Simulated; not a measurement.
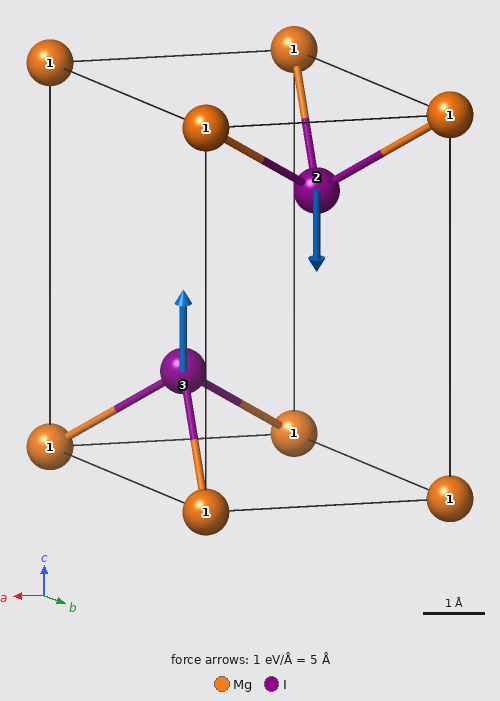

A changed version of a crystal of MgI$_{2}$ (set up in P-3m1), with the computed forces as blue arrows. Besides, all lengths are scaled by −2.0 % (volume −6.0 %). The picture is a ball-and-stick view of the cell of the calculation, seen from a free direction.

Computed with an electronic-structure code, DFT, PBEsol, all-electron PAW with datasets made for the crystal, scalar-relativistic. Settings: plane-wave cutoff 260 eV; k-point mesh 7 × 7 × 4; occupations fermi dirac; smearing width 0.03 eV; no spin polarisation.

Question: Where do the forces point?

Answer: The atoms keep their fractional coordinates. No relaxation follows. It costs 10.3 meV per atom. The pressure goes from −0.2 to 1.9 GPa. The principal stresses (compression positive) are 2.1 GPa along c and 1.8 GPa across it. The largest forces, 0.29 eV/Å, act on I2 and I3; on I2 it points along −c. Near-neighbour distances before and after: I–Mg 2.918 → 2.859 Å. The space group stays P-3m1 (No. 164).

Limits of the set-up: without a dispersion correction the spacing of layers or molecules that only dispersion holds together is unreliable.

Run times: of two timed runs behind this (inputs of 3 atoms), the shorter took 5.5 s of wall time and the longer 11 s, on one thread of AMD EPYC 9R45 (Zen 5). Launch command: `dft run input.yaml --threads 1 --pin off --max-ram 4096MiB --backend cpu --events-out ev --progress --plain --runs-dir out`. The hosts were shared, so the times are rough. The program was a development build.
